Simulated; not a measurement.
NiO₂ (space group R-3m, No. 166). Coordinates: the end point of a relaxation with DFT PBE+U+D3(BJ), scalar-relativistic, plane waves, PAW.

Space group R-3m:H (No. 166). a = 2.804 Å, b = 2.804 Å, c = 14.536 Å, α = 90.00°, β = 90.00°, γ = 120.00°
```csv
atom,site,symmetry,x,y,z
Ni,3a,-3m,0.0000,0.0000,0.0000
O,6c,3m,0.3333,0.6667,0.2674
```

Describe how the polyhedra about Ni are linked (bonds: Ni–O below 2.1 Å).

Ni: NiO6 octahedron, sharing edges with six neighbours.

They form layers of edge-sharing octahedra parallel to (001).

Centre to centre across a shared edge: 2.80 Å.

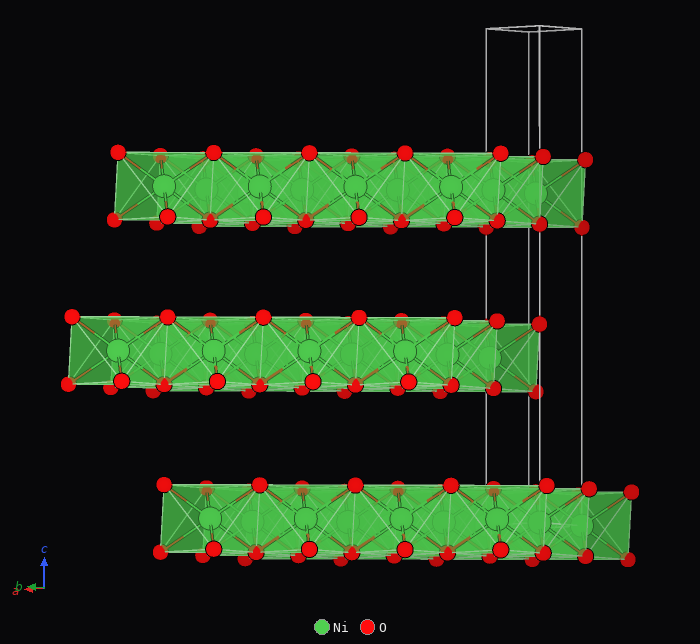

Polyhedra are drawn about Ni (bonds: Ni–O below 2.1 Å); other atoms are plain spheres.

Timing: the PBE+U+D3(BJ) cell relaxation behind this (3 atoms in its input) took 2.5 min on one thread of Intel Xeon 6975P-C (Granite Rapids). The host was shared, and the program was a development build.
